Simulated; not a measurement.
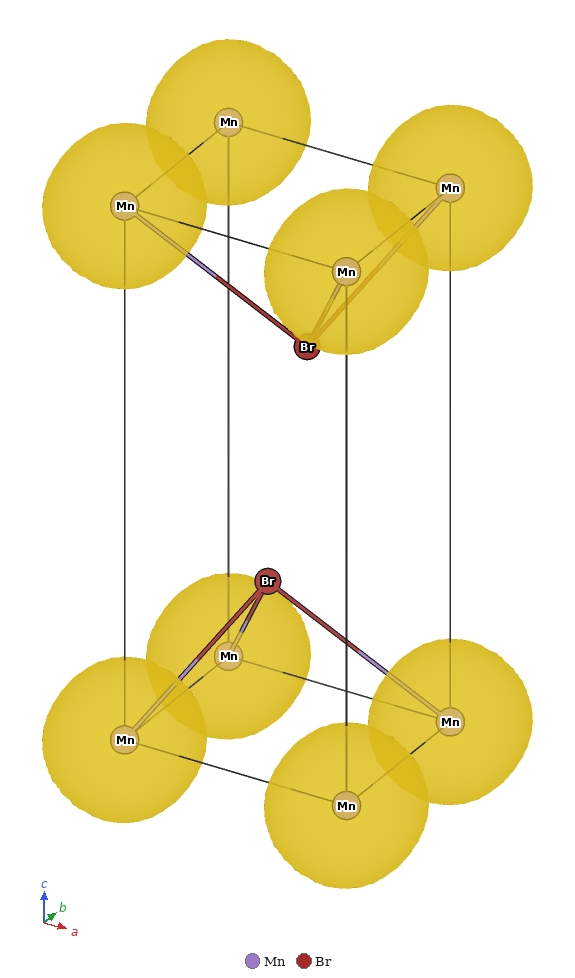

MnBr$_{2}$. Isosurfaces of the spin density at +0.2 (yellow) and −0.2 e/Å³ (cyan), seen slightly off an axis. Sticks mark near contacts.

Space group P-3m1; changed on purpose from its base cell (uniaxial strain along c, a, b and atoms relaxed: -1.0 %); spin-polarised.

Computed with DFT r2SCAN, scalar-relativistic, plane waves, PAW.

In a PAW calculation such maps are meaningful between the atoms, not at the nuclei.

Which atoms carry the moments, and with what signs?

The largest spin moments sit on Mn: +4.5 μB in one cell of 3 atoms, with smaller moments on other sites: Br (up to +0.09 μB): parallel main moments, as the calculation's own cell holds one site of this kind. The cell of the calculation (3 atoms) carries 5.0 μB of net spin moment. Only one sign reaches the isovalue.

Run time: the r2SCAN cell relaxation behind this (3 atoms in its input) took 1.8 min of wall time on one thread of Intel Xeon Platinum 8259CL (Skylake/Cascade Lake), with a peak memory of 0.76 GiB. The host was shared, and the program was a development build.
